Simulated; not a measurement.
# Run report: Ba2Bi3, band-structure calculation (part 1 of 2)

The run: band-structure calculation of Ba2Bi3 (slab, 15 atoms in the cell). Method and program: DFT PBE, scalar-relativistic, plane waves, PAW, no spin polarisation.

The structure derives from an entry of the Crystallography Open Database. It belongs to a series of runs on one base structure; here: bands of the relaxed slab. Figures and captions count atoms from 1; the log counts them from 0 in places.

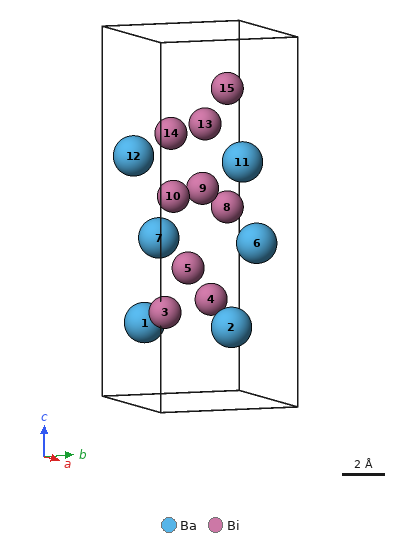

**Figure 1.** The structure (spheres-only view of the cell of the calculation, with the vacuum cut short, seen slightly off an axis; atoms are numbered from 1 in the order of the input).

Input
```yaml
crystal:
  lattice:
    - [6.9401474743, 0.0, 0.0]
    - [0.6573472441, 6.9089464874, 0.0]
    - [0.0, 0.0, 26.212540034]
  atoms:
    - { symbol: Ba, position: [0.4297374473, 0.1253704577, 0.2975316482] }
    - { symbol: Ba, position: [0.8746295423, 0.5702625527, 0.2975316482] }
    - { symbol: Bi, position: [0.9453154445, 0.0546845555, 0.3327973861] }
    - { symbol: Bi, position: [0.3582545479, 0.6417454521, 0.3328791113] }
    - { symbol: Bi, position: [0.6509844574, 0.3490155426, 0.4028285205] }
    - { symbol: Ba, position: [0.652399249, 0.8487122868, 0.4432552471] }
    - { symbol: Ba, position: [0.1512877132, 0.347600751, 0.4432552471] }
    - { symbol: Bi, position: [0.1524891032, 0.8475108968, 0.4952909183] }
    - { symbol: Bi, position: [0.4672453881, 0.5327546119, 0.5425028847] }
    - { symbol: Bi, position: [0.8382113777, 0.1617886223, 0.5429245841] }
    - { symbol: Ba, position: [0.931545852, 0.626046203, 0.6045512866] }
    - { symbol: Ba, position: [0.373953797, 0.068454148, 0.6045512866] }
    - { symbol: Bi, position: [0.4356310708, 0.5643689292, 0.6603345614] }
    - { symbol: Bi, position: [0.8696413431, 0.1303586569, 0.660639926] }
    - { symbol: Bi, position: [0.1526804028, 0.8473195972, 0.7143813328] }
basis:
  ecutwfc: 420
kpoints:
  mp_grid: { grid: [5, 5, 1] }
  band_path:
    path: [[0.5, 0, 0], [0, 0, 0], [0, 0.5, 0], [0.5, 0.5, 0], [0, 0, 0]]
    npoints: 12
hamiltonian:
  xc: pbe
scf:
  occupations: { method: gaussian, width: 0.1 }
  n_extra_bands: 36
output:
  forces: true
  eigenvalues: true
  populations: true
  fatbands: true
  write_density: true
  write_potential: true
  elf: true
  volumetric_format: npy
efield:
  axis: 3
  dipole_correction: true
  ramp_width: 0.04
```

Command:
```bash
dft run input.yaml --threads 4 --pin off --max-ram 10240MiB --backend cpu --events-out ev --progress --plain --runs-dir out
```

What the program printed
```
scf.n_extra_bands = 36 over 98 filled bands (N_el = 195.0): the run solves 134 bands
Engine: dft, aarch64-unknown-linux-gnu
Pseudopotentials: kind: paw
Pseudopotential: Ba, paw, valence charge 10, recommended cutoff 420 eV (normal), Ba.paw
Pseudopotential: Bi, paw, valence charge 15, recommended cutoff 420 eV (normal), Bi.paw
Functional definition: PBE
  parameter kappa = 0.804
  parameter beta = 0.06672455060314922
  exchange = pbe_x(kappa = kappa, mu = beta*pi^2/3)
  correlation = pbe_c(beta = beta)
Crystal: 15 atoms, lattice volume = 1256.868 Å³
Basis set: ecut = 420 eV, 24625 PW (Γ), exchange–correlation on 96×96×360 points (8 copies of the dense FFT grid, shifted against one another)
Bands: 134, of which v1, the nominal top of the filled ones, is band 98 counted from 1 (97 counted from 0)
Symmetry: 2 space group operations
Space group: Cm (ITA 8), of the structure as read, at distance tolerance 1.1e-4 Å
k-points: 9 of 25 (time reversal used)
Non-local potential: Ba, projectors of the file, l = 0: 3, l = 1: 2, l = 2: 2, l = 3: 2
Non-local potential: Bi, projectors of the file, l = 0: 2, l = 1: 2, l = 2: 2, l = 3: 2
PAW form: soft (Blöchl's): semilocal exchange-correlation on the pseudo side does not see the compensation charge
PAW one-centre angular grid: Ba, 194 points (default); XC on 64 Gauss nodes
PAW one-centre angular grid: Bi, 590 points (default); XC on 64 Gauss nodes
Initial density: superposition of atomic densities (neutral atoms: chi_scale 0, normalization atom), corrected by the library's trained network
Initial wavefunctions: pseudopotential atomic-orbital guess
Functional: x = pbe(κ = 0.804, μ = 0.2195149727645171), c = pbe(β = 0.06672455060314922)
SCF iter   1: F=—  HF=-147275.123290 eV  |F-HF|=—  |Δ(HF+E_count)|=         —  Δρ=2.20e-3  dr2=8.37e-1  ethr=1.77e-3  p=-0.552 e·Å  D=-7.95e-2 V/Å  ΔV_dip=2.08 eV  dr2_dipole=2.15e-1  V_vac-E_F(+/−)=4.21/2.13 eV  ⟨swp⟩=11.0  Hψ=7431  notcnv=0  defer=49
efield: sawtooth ramp at fractional position 0.9860 (placed from the atoms, in the widest stretch of the axis that holds none; the zero of the levels goes with the place), width 0.0400; the density the first Hamiltonian is built on has a dipole p = -0.552 e·Å; the dipole correction subtracts the counter field D = -7.95e-2 V/Å, which shifts the + side's vacuum level by +2.08 eV against the − side's; the planar-averaged density in the ramp window peaks in size at 3.6e-5 e/Å³
preconditioner: auto → LDOS  [metal: Δε(μ)=0.027 eV  Ē_g=5.888 eV  σ=0.100 eV  W_gap=0.15  n_scr=168 (ndim 8)  ℏωp=7.3 eV  f_vac=0.479  D(μ)=8.07/eV (n_scr^D=28)  β→1.0]
SCF iter   2: F=—  HF=-147275.086594 eV  |F-HF|=—  |Δ(HF+E_count)|=   3.67e-2  Δρ=9.75e-4  dr2=4.22e-2  ethr=4.29e-4  p=-0.548 e·Å  D=-7.90e-2 V/Å  ΔV_dip=2.07 eV  dr2_dipole=1.06e-3  V_vac-E_F(+/−)=3.99/1.92 eV  ⟨swp⟩=2.0  Hψ=1477  notcnv=0  defer=235
SCF iter   3: F=—  HF=-147275.083607 eV  |F-HF|=—  |Δ(HF+E_count)|=   2.99e-3  Δρ=4.33e-4  dr2=9.11e-3  ethr=2.17e-5  p=-0.547 e·Å  D=-7.87e-2 V/Å  ΔV_dip=2.06 eV  dr2_dipole=8.54e-4  V_vac-E_F(+/−)=4.02/1.95 eV  ⟨swp⟩=2.0  Hψ=1785  notcnv=0  defer=235
SCF iter   4: F=—  HF=-147275.082614 eV  |F-HF|=—  |Δ(HF+E_count)|=   9.93e-4  Δρ=9.96e-5  dr2=7.21e-4  ethr=4.67e-6  p=-0.548 e·Å  D=-7.89e-2 V/Å  ΔV_dip=2.07 eV  dr2_dipole=2.04e-4  V_vac-E_F(+/−)=4.01/1.94 eV  ⟨swp⟩=2.0  Hψ=1484  notcnv=0  defer=235
SCF iter   5: F=—  HF=-147275.082618 eV  |F-HF|=—  |Δ(HF+E_count)|=   3.91e-6  Δρ=4.06e-5  dr2=4.57e-5  ethr=3.70e-7  p=-0.549 e·Å  D=-7.91e-2 V/Å  ΔV_dip=2.07 eV  dr2_dipole=3.52e-6  V_vac-E_F(+/−)=4.00/1.93 eV  ⟨swp⟩=3.0  Hψ=1841  notcnv=0  defer=235
SCF iter   6: F=—  HF=-147275.082459 eV  |F-HF|=—  |Δ(HF+E_count)|=   1.59e-4  Δρ=1.64e-5  dr2=1.25e-5  ethr=2.34e-8  p=-0.550 e·Å  D=-7.91e-2 V/Å  ΔV_dip=2.07 eV  dr2_dipole=2.82e-7  V_vac-E_F(+/−)=4.00/1.93 eV  ⟨swp⟩=2.0  Hψ=2035  notcnv=0  defer=200
SCF iter   7: F=—  HF=-147275.082459 eV  |F-HF|=—  |Δ(HF+E_count)|=   3.27e-8  Δρ=5.65e-6  dr2=1.36e-6  ethr=6.39e-9  p=-0.550 e·Å  D=-7.92e-2 V/Å  ΔV_dip=2.08 eV  dr2_dipole=6.41e-8  V_vac-E_F(+/−)=4.00/1.93 eV  ⟨swp⟩=2.0  Hψ=1378  notcnv=0  defer=200
SCF iter   8: F=—  HF=-147275.082459 eV  |F-HF|=—  |Δ(HF+E_count)|=   1.02e-7  Δρ=2.47e-6  dr2=2.32e-7  ethr=6.96e-10  p=-0.550 e·Å  D=-7.92e-2 V/Å  ΔV_dip=2.08 eV  dr2_dipole=7.06e-9  V_vac-E_F(+/−)=4.00/1.93 eV  ⟨swp⟩=2.0  Hψ=1460  notcnv=0  defer=200
SCF iter   9: F=-147275.082459 eV  HF=-147275.082459 eV  |F-HF|=2.03e-8  |Δ(HF+E_count)|=   1.11e-9  Δρ=1.00e-6  dr2=3.36e-8  ethr=5.13e-11  p=-0.550 e·Å  D=-7.92e-2 V/Å  ΔV_dip=2.08 eV  dr2_dipole=2.63e-11  V_vac-E_F(+/−)=4.00/1.93 eV  ⟨swp⟩=23.7  Hψ=11929  notcnv=0
SCF 1 converged in 9 iterations: F = -147275.082459 eV  dr2 = 3.36e-8
  greatest PAW one-centre occupation: 0.987 electrons in one spin orbital (limit 2), on the Bi atom at site 8 (counted from 0), in its partial waves of l = 2
```

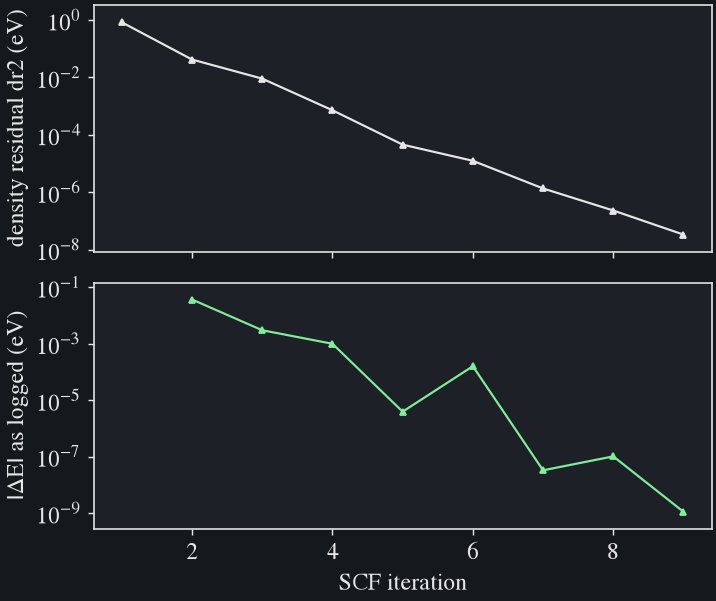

**Figure 2.** Convergence of the self-consistent field: density residual dr2 and size of the energy change against the SCF iteration. The residual falls at every step.

```
NSCF: frozen V_eff on 49 k-points
efield: sawtooth ramp at fractional position 0.9860 (kept from the solve that this one continues, or follows in the run), width 0.0400; the density the first Hamiltonian is built on has a dipole p = -0.550 e·Å; the dipole correction subtracts the counter field D = -7.92e-2 V/Å, which shifts the + side's vacuum level by +2.08 eV against the − side's; the planar-averaged density in the ramp window peaks in size at 5.0e-6 e/Å³
WARN: The output density's exchange-correlation potential varies sharply where the density is thin. Do not read a vacuum level from v_tot or v_xc, or from such a field of the output density. On a cell that repeats whose density bears no net charge and no dipole along the vacuum's axis use v_es (v_loc + v_h of the components); under efield.dipole_correction with no amplitude use v_es + v_field, which holds any external_charges[].barrier, or the levels of the report's work_function block, which leave it out; under a non-zero efield.amplitude the vacuum is tilted and has no level; on a cell that repeats and bears such a dipole with no correction it is tilted too, and efield.dipole_correction with no amplitude gives each side of its ramp a level where efield: is served; in a cell that repeats whose density bears a net charge (total_charge, or a fill off its count) it is curved and has none; of a slab under crystal.periodic whose density bears no net charge use v_es, which has a level on each side, short of where the two are joined; of another it falls or rises all the way out and has none; of a slab beside external_charges read slab_vacuum_level instead, which it has where they leave it neutral. The grid or the basis barely resolves most such structure, and the values can differ between equally converged runs; as a rule a tighter scf.convergence.dr2_threshold does not remove it. Where the density itself ripples (under the LDA too) a higher basis.ecutwfc lessens it. The files hold the spikes' plane waves up to the density's cutoff. Files: v_tot_of_output_density and the like, and their columns of v_z.tsv (output.write_potential); v_xc_of_output_density and the like, and their columns of v_comp_z.tsv (output.write_potential_components). Measured: with its Gaussian average of σ = 0.25 Å subtracted twice, the exchange-correlation potential is over 0.1 eV at 268 of the grid points where the equally averaged density (valence and model cores) is under 1e-3 e/Å³, and 0.347 eV at the most among them, at an averaged density of 4.4e-8 e/Å³. The input density's (outcome.potential() and, of a run that writes arrays, v_tot and v_xc) is over 0.1 eV, so measured, at 71 points of its own thin density, 0.129 eV at the most. See output.write_potential in the manual, Limitations
SCF converged after 9 iterations
Free energy (F): -147275.082459 eV
Harris-Foulkes:  -147275.082459 eV  (|F-HF|=2.03e-8)
Internal energy: -147275.030744 eV  (E = F + TS)
E sigma→0 (E₀):  -147275.056602 eV
Entropy (-TS):   -0.051715 eV (-3.448 meV/atom)
Fermi energy:    2.721506 eV
Dipole field:    D = -0.079173 V/Å  (p = -0.549927 e·Å, saw-weighted, corrected)
Work function:   Φ+ = 4.0034 eV   Φ− = 1.9280 eV
Levels:          The Fermi level and band energies are counted from a zero that moves with the ramp; work functions are not
--- Per-component energies (eV) ---
  E_band       = -2575.440483
  E_kinetic    = 3733.598221
  E_local      = -104371.155611  (includes V_loc(G=0)·N_el)
  E_nonlocal   = 5368.454241
  E_hartree    = 48797.116957
  E_xc         = -2364.139166
  E_vxc        = -2105.339755  (∫ρ·V_xc dr)
  E_paw        = -127326.643428  (= ΣΔE_a)
  E_vpaw       = -2792.163346  (= ΣTr[D̂ρ^β])
  E_aug_tail   = -0.003946  (compensation charges beyond the density's cutoff)
  E_efield     = 0.021770  (sawtooth field / dipole correction)
  E_vefield    = -3.040527  (∫n·V_field dr)
  E_ewald      = 28887.720218
  E_smearing   = -0.051715  (= −TS)
  E_closure    = -0.000000  (closes the sum)
  Σ components = -147275.082459   (vs F -147275.082459, Δ=0.00e0)
--- Forces (eV/Å), atoms counted from 1 ---
  atom   1  Ba    -0.00483773     0.00209250     0.00308294
  atom   2  Ba    -0.00162488     0.00501418     0.00308294
  atom   3  Bi    -0.00478070     0.00525715     0.00040946
  atom   4  Bi     0.00680299    -0.00748098     0.00291786
  atom   5  Bi     0.00560304    -0.00616144    -0.01169832
  atom   6  Ba    -0.00269809    -0.00283269    -0.00299209
  atom   7  Ba     0.00307551     0.00241765    -0.00299209
  atom   8  Bi    -0.00135163     0.00148634     0.00376026
  atom   9  Bi    -0.00181339     0.00199411     0.01025158
  atom  10  Bi     0.00423765    -0.00465998     0.00547243
  atom  11  Ba    -0.00165365     0.00342868     0.00033965
  atom  12  Ba    -0.00325664     0.00197097     0.00033965
  atom  13  Bi    -0.00204546     0.00224931    -0.00164837
  atom  14  Bi    -0.00329153     0.00361957    -0.00696029
  atom  15  Bi     0.00763560    -0.00839657    -0.00329784
  max |Σ_I F_I| component: 6.78e-5 eV/Å
--- Band table (eV; the first three rows and the last of 9) ---
```

Cost: the PBE single point behind this (15 atoms in its input) took 11 min on 4 threads of Arm Neoverse V1, with a peak memory of 6.9 GiB. The host was shared with other jobs. The program was a development build.
